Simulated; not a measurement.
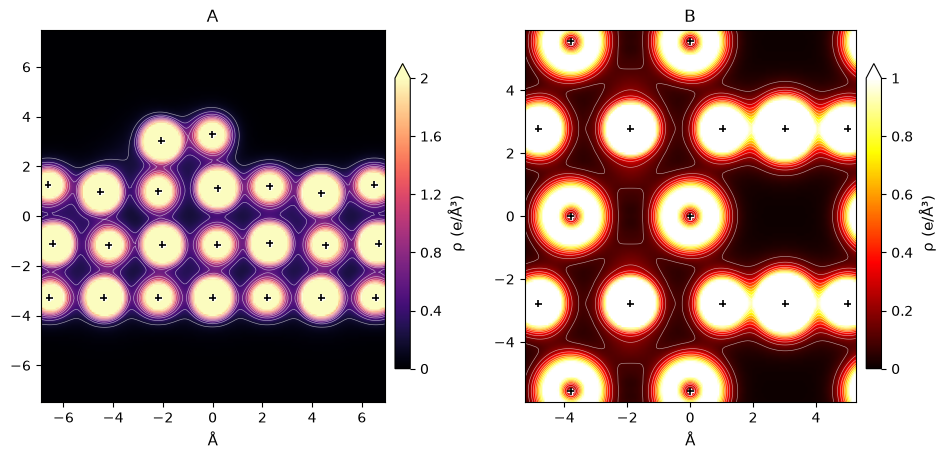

The valence pseudo-density of 2 systems, each on a plane through atoms (crosses mark nuclei in the plane).

Method: DFT PBEsol, scalar-relativistic, plane waves, PAW.

System 1: Ba2CuHgO4, the (110) plane of the conventional cell. Space group P4/mmm; a cell that goes back to a database of computed crystals (as listed there, or changed since), not necessarily the ambient phase; computed pressure about −4 GPa in this cell; computed without spin polarisation.

```yaml
crystal:
  lattice:
    - [3.93371, 0.00000, 0.00000]
    - [0.00000, 3.93371, 0.00000]
    - [0.00000, 0.00000, 9.82760]
  atoms:
    - { symbol: Ba, position: [0.50000, 0.50000, 0.69288] }
    - { symbol: Ba, position: [0.50000, 0.50000, 0.30712] }
    - { symbol: Cu, position: [0.00000, 0.00000, 0.50000] }
    - { symbol: Hg, position: [0.00000, 0.00000, 0.00000] }
    - { symbol: O, position: [0.00000, 0.00000, 0.79794] }
    - { symbol: O, position: [0.00000, 0.00000, 0.20206] }
    - { symbol: O, position: [0.00000, 0.50000, 0.50000] }
    - { symbol: O, position: [0.50000, 0.00000, 0.50000] }
```

System 2: TaN (slab), the (010) plane of the calculation cell, a cut from vacuum to vacuum. Relaxed with some atoms or directions held in place (force components of up to 2.0 eV/Å remain).

```xyz
40
Lattice="13.1271 0.0000 0.0000 0.0000 4.3757 0.0000 0.0000 0.0000 18.5635" Properties=species:S:1:pos:R:3 pbc="T T T"
Ta    2.1879    0.0000    1.4999
N     0.0000    0.0000    1.4999
Ta    2.0227    2.1878    3.6255
N    12.9493    2.1878    3.6282
Ta    0.1651    0.0000    3.6255
N     2.3655    0.0000    3.6282
Ta    0.0000    2.1878    1.4999
N     2.1879    2.1878    1.4999
Ta    6.5635    0.0000    1.4999
N     4.3756    0.0000    1.4999
Ta    6.4379    2.1878    3.6672
N     4.1848    2.1878    3.6151
Ta    4.4926    0.0000    3.6810
N     6.7419    0.0000    3.6190
Ta    4.3756    2.1878    1.4999
N     6.5635    2.1878    1.4999
Ta   10.9392    0.0000    1.4999
N     8.7514    0.0000    1.4999
Ta   10.8222    2.1878    3.6810
N     8.5729    2.1878    3.6190
Ta    8.8769    0.0000    3.6672
N    11.1302    0.0000    3.6151
Ta    8.7514    2.1878    1.4999
N    10.9392    2.1878    1.4999
Ta    2.3921    0.0000    5.9088
N     0.0043    0.0000    5.7844
Ta   12.9227    2.1878    5.9088
N     2.1836    2.1878    5.7844
Ta    6.5643    0.0000    5.7035
N     4.4776    0.0000    5.9827
Ta    4.5112    2.1878    5.7601
N     6.6205    2.1878    6.0389
Ta   10.8036    0.0000    5.7601
N     8.6945    0.0000    6.0389
Ta    8.7506    2.1878    5.7035
N    10.8373    2.1878    5.9827
Ta    2.0628    2.1878    7.8099
N     0.0096    2.1878    8.0649
Ta    0.1251    0.0000    7.8099
N     2.1783    0.0000    8.0649
```

Q: Match each panel to its system.

A: Panel A is system 2, TaN: the plane holds Ta and N. Ta–N (2.03 Å): ρ at the midpoint is about 0.85 e/Å³. Panel B is system 1, Ba2CuHgO4: the plane holds Ba, Cu, Hg and O. Hg–O (1.99 Å): ρ at the midpoint is about 1 e/Å³.

Cost: of two timed runs behind this (PBEsol relaxation; inputs of 8 to 40 atoms), the shorter took 70 s of wall time and the longer 15 min, on 2 to 4 threads of Intel Xeon Platinum 8259CL (Skylake/Cascade Lake) or Intel Xeon Platinum 8488C (Sapphire Rapids). Launch command of the longer: `dft run input.yaml --threads 4 --pin off --max-ram 11264MiB --backend cpu --events-out ev --progress --plain --runs-dir out`. The hosts were shared, and the program was a development build.
